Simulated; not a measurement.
**Al2O3: a failed or faulty run and its cure**

System: Al2O3 (5 atoms in the cell).
Method of run 1: DFT, r2SCAN, plane waves, PAW.

The structure derives from a Materials Project entry. Text and figures count atoms from 1; the logs count them from 0 in places.

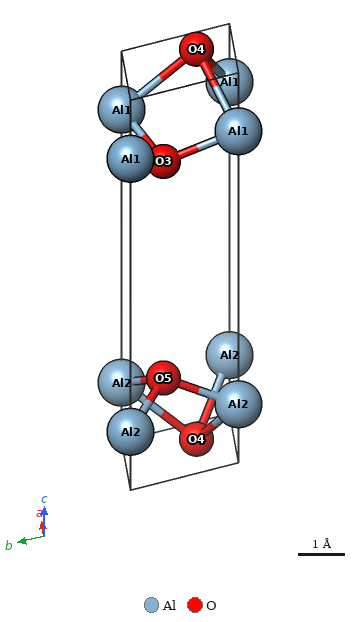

Fig. 1: The starting structure (ball-and-stick view of the cell of the calculation, seen at an oblique angle; atoms are numbered from 1 in the order of the input). An atom can appear more than once, as a periodic image. Near neighbours in the periodic cell (some may lie outside the picture): Al has 6 O at 1.80 to 2.18 Å; O has 3 Al at 1.80 Å; O has 6 Al at 2.18 Å.

The input, run 1:
```yaml
crystal:
  lattice:
    - [2.8843249483, 0.0, 0.0]
    - [-1.4421624742, 2.497898678, 0.0]
    - [0.0, 0.0, 9.33675446]
  atoms:
    - { symbol: al, position: [0.0, 0.0, 0.85000767] }
    - { symbol: Al, position: [0.0, 0.0, 0.14999233] }
    - { symbol: O, position: [0.3333333333, 0.6666666667, 0.77768308] }
    - { symbol: O, position: [0.6666666667, 0.3333333333, 0.0] }
    - { symbol: O, position: [0.3333333333, 0.6666666667, 0.22231692] }
hamiltonian:
  xc: r2scan
  pseudopotentials: { kind: paw }
kpoints:
  mp_grid: { grid: [11, 11, 3] }
scf:
  occupations: { method: fermi_dirac, width: 0.05 }
  max_iter: 75
output:
  forces: true
  stress: true
  eigenvalues: true
relax:
  f_tol: 0.01
  max_steps: 40
  cell: { stress_tol: 0.05 }
```

Launched with:
```bash
dft run input.yaml --threads 2 --pin off --max-ram 5632MiB --backend cpu --events-out ev --progress --plain --runs-dir out
```

Hardware: 2 threads of Arm Neoverse V2, 24 GiB of memory available, shared host.

Output (run 1):
```
Error: YAML parse error: error: line 7 column 17: `al` is not an element symbol (H … Og, case-exact)
 --> <input>:7:17
  |
5 |     - [0.0, 0.0, 9.33675446]
6 |   atoms:
7 |     - { symbol: al, position: [0.0, 0.0, 0.85000767] }
  |                 ^ `al` is not an element symbol (H … Og, case-exact)
8 |     - { symbol: Al, position: [0.0, 0.0, 0.14999233] }
9 |     - { symbol: O, position: [0.3333333333, 0.6666666667, 0.77768308] }
  |
```

### What went wrong, and how is the input to be mended?

This input holds a deliberate fault: an unknown element (`crystal.atoms[0].symbol`). The program refused the input: “YAML parse error: error: line 7 column 17: `al` is not an element symbol (H … Og, case-exact) --> <input>:7:17 | 5 | - [0.0, 0.0, 9.33675446] 6 | atoms: 7 | - { symbol: al, position: [0.0, 0.0, 0.85000767] } | ^ `al` is not an element symbol (H … Og, case-exact) 8 | - { symbol: Al, position: [0.0, 0.0, 0.14999233] } 9 …”

A run of the same system that converges differs from this input as follows (lines with − go, lines with + come):
```diff
-    - { symbol: al, position: [0.0, 0.0, 0.85000767] }
+    - { symbol: Al, position: [0.0, 0.0, 0.85000767] }
-  max_iter: 75
```

Output, shortened to warnings, some set-up lines, iterations and results (run 2):
```
Basis set: ecut = 500 eV, 1679 PW (Γ), exchange–correlation on 96×96×288 points (64 copies of the dense FFT grid, shifted against one another)
Symmetry: 12 space group operations
k-points: 32 of 363 (time reversal used)
Initial density: superposition of atomic densities (neutral atoms: chi_scale 0, normalization atom), corrected by the library's trained network
[...]
SCF iter   1: F=—  HF=-2793.783302 eV  |F-HF|=—  |Δ(HF+E_count)|=         —  Δρ=7.47e-3  dr2=5.47e-2  dr2_τ=2.93e-1  ethr=1.77e-3  ⟨swp⟩=8.2  Hψ=3886  notcnv=0
SCF iter   2: F=—  HF=-2794.005194 eV  |F-HF|=—  |Δ(HF+E_count)|=   2.22e-1  Δρ=5.49e-3  dr2=1.08e-2  dr2_τ=1.77e-3  ethr=2.28e-4  ⟨swp⟩=3.1  Hψ=1436  notcnv=0  defer=32
SCF iter   3: F=—  HF=-2794.005967 eV  |F-HF|=—  |Δ(HF+E_count)|=   7.73e-4  Δρ=2.71e-3  dr2=3.30e-3  dr2_τ=4.71e-4  ethr=4.52e-5  ⟨swp⟩=3.7  Hψ=1296  notcnv=0  defer=32
SCF iter   4: F=—  HF=-2794.006536 eV  |F-HF|=—  |Δ(HF+E_count)|=   5.68e-4  Δρ=8.04e-4  dr2=3.44e-4  dr2_τ=6.87e-5  ethr=1.37e-5  ⟨swp⟩=3.2  Hψ=1105  notcnv=0  defer=32
SCF iter   5: F=—  HF=-2794.006557 eV  |F-HF|=—  |Δ(HF+E_count)|=   2.16e-5  Δρ=1.70e-4  dr2=7.84e-6  dr2_τ=1.18e-6  ethr=1.43e-6  ⟨swp⟩=2.4  Hψ=995  notcnv=0  defer=32
[... 143 lines ...]
SCF iter   2: F=—  HF=-2794.044617 eV  |F-HF|=—  |Δ(HF+E_count)|=   1.60e-6  Δρ=1.65e-6  dr2=1.10e-9  dr2_τ=2.26e-10  ethr=1.90e-11  ⟨swp⟩=3.8  Hψ=1391  notcnv=0
SCF iter   3: F=—  HF=-2794.044617 eV  |F-HF|=—  |Δ(HF+E_count)|=  2.29e-10  Δρ=7.74e-7  dr2=1.17e-10  dr2_τ=1.91e-11  ethr=4.59e-12  ⟨swp⟩=2.1  Hψ=810  notcnv=0
SCF iter   4: F=-2794.044617 eV  HF=-2794.044617 eV  |F-HF|=2.27e-12  |Δ(HF+E_count)|=  5.91e-11  Δρ=2.39e-7  dr2=1.24e-11  dr2_τ=2.99e-12  ethr=1.00e-12  ⟨swp⟩=6.7  Hψ=2662  …
SCF 18 converged in 4 iterations: F = -2794.044617 eV  dr2 = 1.24e-11
relax step  18: F+E_penalty+E_count = -2794.04461728 eV  Δ(F+E_penalty+E_count) = -1.083e-6 eV  max|allowed force component| = 8.961e-5 eV/Å  Δτ_max = 0.0000 Å  P = -0.000 …
basis re-selected at this cell: Δ(F+E_penalty+E_count) = -1.083e-6 eV, ΔP = +0.000 GPa vs the last step (what re-selecting the basis moved, of the pressure what is left beyond the Pulay correction that the steps carried, after the strain that the cell walked since its last selection, with what the …
SCF converged after 4 iterations
Free energy (F): -2794.044617 eV
Harris-Foulkes:  -2794.044617 eV  (|F-HF|=2.27e-12)
Internal energy: -2794.044617 eV  (E = F + TS)
E sigma→0 (E₀):  -2794.044617 eV
Fermi energy:    6.914633 eV
--- Per-component energies (eV) ---
  E_band       = -61.737708
  E_kinetic    = 592.816450
  E_local      = -1560.707596  (includes V_loc(G=0)·N_el)
  E_nonlocal   = 159.783423
  E_hartree    = 615.286087
  E_xc         = -299.431883
  E_vxc        = -388.344988  (∫ρ·V_xc dr)
  E_paw        = -1428.041887  (= ΣΔE_a)
  E_vpaw       = -119.974718  (= ΣTr[D̂ρ^β])
  E_aug_tail   = 0.003124  (compensation charges beyond the density's cutoff)
  E_vtau       = 24.114384  (kinetic-family band-sum trace: ∫τ·v_τ [+ j·A + Jᵃ·Aᵃ] dr)
  E_ewald      = -873.536296
  E_core_change = -0.216039  (= ΣΔE_core)
  E_smearing   = -0.000000  (= −TS)
  E_closure    = -0.000000  (closes the sum)
  Σ components = -2794.044617   (vs F -2794.044617, Δ=0.00e0)
--- Forces (eV/Å), atoms counted from 1 ---
  atom   1  Al    -0.00000000     0.00000000     0.00008961
  atom   2  Al    -0.00000000     0.00000000    -0.00008961
  atom   3  O      0.00000000    -0.00000000    -0.00005625
  atom   4  O      0.00000000     0.00000000     0.00000000
  atom   5  O      0.00000000    -0.00000000     0.00005625
  max |Σ_I F_I| component: 2.04e-16 eV/Å
--- Stress (GPa, compression-positive) ---
        0.000123       0.000000       0.000000
       -0.000000       0.000123       0.000000
        0.000000       0.000000      -0.000918
  P = ⅓ Tr σ = -0.0002 GPa (-0.002 kbar)
--- Relaxed structure (16 steps of the walk, 15 accepted, 2 SCFs on fresh bases) ---
  F+E_penalty+E_count = -2794.04461728 eV   max|allowed force component| = 8.961e-5 eV/Å   (the final SCF, on the basis selected at the relaxed cell)
  cell:  # Å, volume = 54.1082 Å³
    - [2.855667192898432, 2.8580683030998425e-11, 0.0]
    - [-1.4278335964739675, 2.4730803337895484, 0.0]
    - [0.0, 0.0, 7.661554707117032]
  atoms:
[...]
```

The two runs side by side:

```csv
quantity,run 1,run 2
outcome,refused,converged
free energy per atom (eV),–,−558.8089
gap on the mesh (eV),–,5.66
pressure (GPa),–,0.00
volume per atom (Å³),–,10.82
largest force (eV/Å),–,0.000
SCF iterations,–,117
irreducible k-points,–,32
```
